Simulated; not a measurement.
```
Bi W O
1.0
     5.41739    0.00000    0.00000
     0.00000   16.29165    0.00000
     0.00000    0.00000    5.40778
Bi W O
8 4 24
Cartesian
  0.1141 10.9548 0.1779
  0.1141 2.8090 2.8818
  5.3033 5.3368 0.1779
  5.3033 13.4826 2.8818
  2.5946 2.8090 0.1779
  2.5946 10.9548 2.8818
  2.8228 13.4826 0.1779
  2.8228 5.3368 2.8818
  2.7087 8.1458 0.0399
  2.7087 0.0000 2.7437
  0.0000 0.0000 0.0399
  0.0000 8.1458 2.7437
  2.2887 1.7760 2.3732
  2.2887 9.9218 5.0771
  3.1287 14.5157 2.3732
  3.1287 6.3699 5.0771
  0.4200 9.9218 2.3732
  0.4200 1.7760 5.0771
  4.9974 6.3699 2.3732
  4.9974 14.5157 5.0771
  1.3370 15.9565 1.2017
  1.3370 7.8107 3.9056
  4.0804 0.3351 1.2017
  4.0804 8.4809 3.9056
  4.1145 12.2011 1.3917
  4.1145 4.0553 4.0956
  1.3029 4.0905 1.3917
  1.3029 12.2363 4.0956
  4.0116 4.0553 1.3917
  4.0116 12.2011 4.0956
  1.4058 12.2363 1.3917
  1.4058 4.0905 4.0956
  4.0457 8.4809 1.2017
  4.0457 0.3351 3.9056
  1.3717 7.8107 1.2017
  1.3717 15.9565 3.9056
```

Space group Aea2; a cell that goes back to a database of computed crystals (as listed there, or changed since), not necessarily the ambient phase.

Level of theory: DFT LDA, scalar-relativistic, plane waves, PAW.

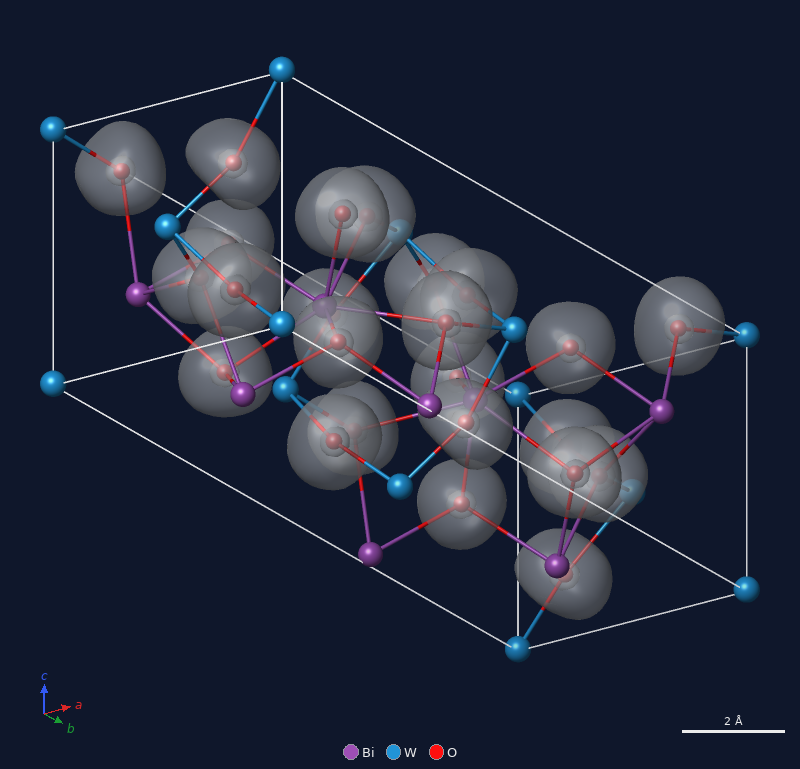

Bi2WO6. Isosurface of the electron localisation function at 0.6 (grey), seen at an oblique angle. Core shells and regions of very low density are left out. Sticks mark near contacts.

Core electrons are frozen (PAW), and the valence fields are smoothed inside the atomic spheres.

What do the ELF domains correspond to?

Answer. The ELF exceeds this value in 24 regions wrapped around O (the valence shell of each), counted in one cell of 36 atoms. Regions shared between cells count once. Profiles from the grid: W–O (1.80 Å): the ELF peaks at about 0.80 in the valence shell of O, 0.5 Å from its nucleus, and drops to about 0.30 between the two atoms. Bi–O (2.19 Å): the ELF peaks at about 0.80 in the valence shell of O, 0.6 Å from its nucleus, and drops to about 0.25 between the two atoms (no shared electron pair shows on this line).

Time and hardware: the LDA cell relaxation behind this (18 atoms in its input) took 5.3 min (wall time) on 8 threads of Arm Neoverse V2, with a peak memory of 2 GiB. The command was `dft run input.yaml --threads 8 --pin off --max-ram 22528MiB --backend cpu --events-out ev --progress --plain --runs-dir out`. The host was shared, and the program was a development build.
